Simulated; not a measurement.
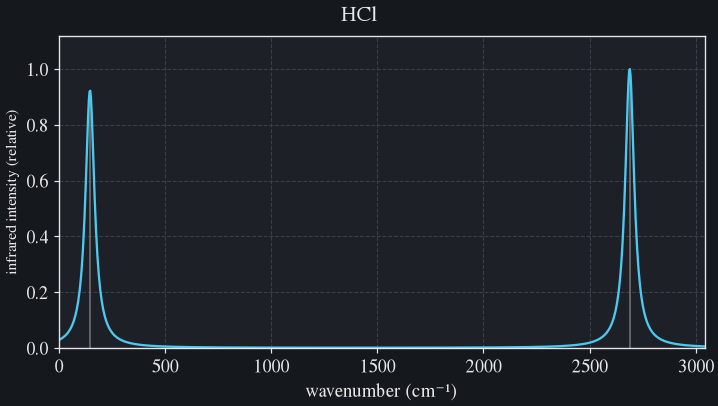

The plot gives the computed infrared spectrum of the zone-centre phonons for HCl, space group I4mm (No. 107). Lines are broadened by Lorentzians of 52 cm⁻¹ full width; the spectrum is scaled to its strongest line. These are zero-field (TO) frequencies; inactive modes don't show.

Starting cell:
```xyz
2
Lattice="-1.6879 1.6879 2.3606 1.6879 -1.6879 2.3606 1.6879 1.6879 -2.3606" Properties=species:S:1:pos:R:3 pbc="T T T"
H     0.0000    0.0000    3.2848
Cl    0.0000    0.0000    4.5901
```

Computed with an electronic-structure code: infrared-active and silent optical phonons at the zone centre of an insulator with atoms at rest in the given cell, intensity summed over the level, zero macroscopic field, imaginary frequencies are negative; PAW. Level: PBEsol, no spin polarisation.

- wave cutoff: 420 eV
- k mesh: 8×8×8
- occupations: fixed
- pressure: 6 GPa

**Which are the strongest infrared lines?**

The strongest infrared line is at 2688.2 cm⁻¹, followed by 147.4 (92 % of it).

The PBEsol phonon run behind this took 17 s of wall time on one thread (processor not recorded). The program was a development build.
